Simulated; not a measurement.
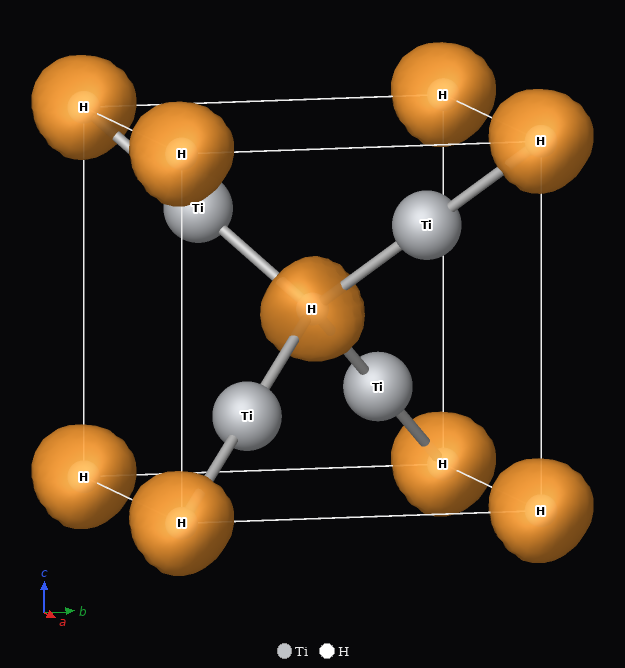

The picture shows: Ti2H. Isosurface of the ELF at 0.8 (orange), seen slightly off an axis. Only the valence region is drawn (cores and ρ < 0.01 e/Å³ removed). Sticks mark near contacts.

Space group Pn-3m; a cell that goes back to a database of computed crystals (as listed there, or changed since), not necessarily the ambient phase; computed without spin polarisation.

These are results of DFT r2SCAN, scalar-relativistic, plane waves, PAW, not measurements.

In a PAW calculation such maps are meaningful between the atoms, not at the nuclei.

Question: Describe the localisation domains.

Answer: At this value the surface marks out two regions around hydrogen nuclei, counted in one cell of 6 atoms. Any copies at cell faces, edges or corners count once. Profiles from the grid: Ti–H (1.83 Å): the ELF climbs to about 1 towards the hydrogen.

Question: Metal or insulator at this level of theory?

Answer: It is metallic or semimetallic at this level of theory: no gap opens.

The r2SCAN single point behind this (6 atoms in its input) took 19 s on one thread of Intel Xeon Platinum 8488C (Sapphire Rapids), with a peak memory of 0.73 GiB. The host was shared, so the time is rough. The program was a development build.
